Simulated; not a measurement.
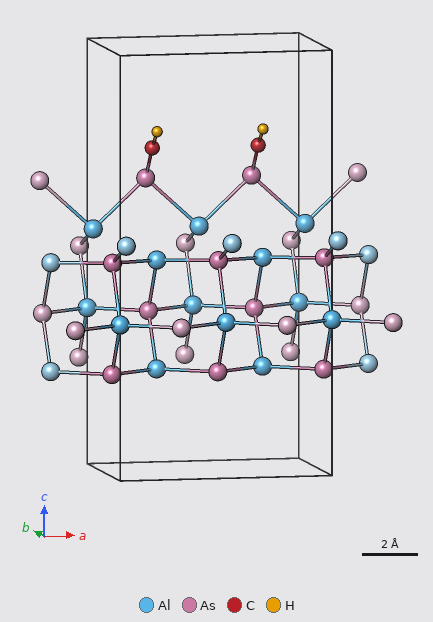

**Figure 1.** The input geometry (ball-and-stick view of the 2 × 1 repeat of the cell, with the vacuum cut short, seen slightly off an axis; neighbours outside the cell are drawn fainter). An atom can appear more than once, as a periodic image.

Single-point calculation of Al₄As₄HC (charge +1)

- system: Al₄As₄HC (slab, 10 atoms in the cell, total charge +1)
- method: DFT, PBEsol, plane waves, PAW

The structure derives from an entry of the Crystallography Open Database.

## Input file
```yaml
crystal:
  lattice:
    - [4.012545655, 0.0, 0.0]
    - [0.0, 5.674596485, 0.0]
    - [0.0, 0.0, 26.1188184826]
  atoms:
    - { symbol: Al, position: [0.5, 0.5, 0.325435854] }
    - { symbol: As, position: [0.0, 0.25, 0.325435854] }
    - { symbol: Al, position: [0.0, 0.0, 0.4022491612] }
    - { symbol: As, position: [0.5, 0.75, 0.4022491612] }
    - { symbol: Al, position: [0.5, 0.4951672621, 0.4808003993] }
    - { symbol: As, position: [0.0, 0.2310755188, 0.4848012074] }
    - { symbol: Al, position: [0.0, -0.1841950254, 0.519278171] }
    - { symbol: As, position: [0.5, 0.8315519573, 0.5895580311] }
    - { symbol: C, position: [0.5, 0.631854784, 0.6374008508], spin: 1.0 }
    - { symbol: H, position: [0.5, 0.484982057, 0.6640691603] }
basis:
  ecutwfc: 420
  ecutrho_ratio: 8
kpoints:
  mp_grid: { grid: [7, 5, 1] }
hamiltonian:
  xc: pbesol
scf:
  occupations: { method: fermi_dirac, width: 0.001 }
output:
  forces: true
  eigenvalues: true
magnetization:
  spin_polarized: true
efield:
  axis: 3
  dipole_correction: true
  ramp_width: 0.04
total_charge: 1
```

Command:
```bash
dft run input.yaml --threads 2 --pin off --max-ram 5120MiB --backend cpu --events-out ev --progress --plain --runs-dir out
```

## The program's output
```
Error: efield: with total_charge ≠ 0 without external_charges — the saw-weighted dipole of a charged cell depends on the ramp position (the isolated-slab reference a dipole correction restores does not exist for a charged slab), so the field energy is ill-defined under the jellium convention; neutralise the cell or drop the efield: block, which crystal.periodic lets a charged slab do
```

## Outcome

```csv
quantity,value
outcome,refused by the program
hardware,"2 threads of AMD EPYC (Zen 3), 192 GiB of memory available, shared host"
```

## Diagnosis

Settings chosen away from the usual ones: basis.ecutrho_ratio set to 8; total_charge set to 1; scf.occupations.method set to fermi_dirac (from gaussian); scf.occupations.width set to 0.001 (from 0.05). The program refused the input: “efield: with total_charge ≠ 0 without external_charges — the saw-weighted dipole of a charged cell depends on the ramp position (the isolated-slab reference a dipole correction restores does not exist for a charged slab), so the field energy is ill-defined under the jellium convention …”

Time and hardware: the run behind this (10 atoms in its input) lasted 0.06 s of wall time on 2 threads of AMD EPYC 7R43 (Zen 3). The machine was shared with other jobs. The program was a development build.
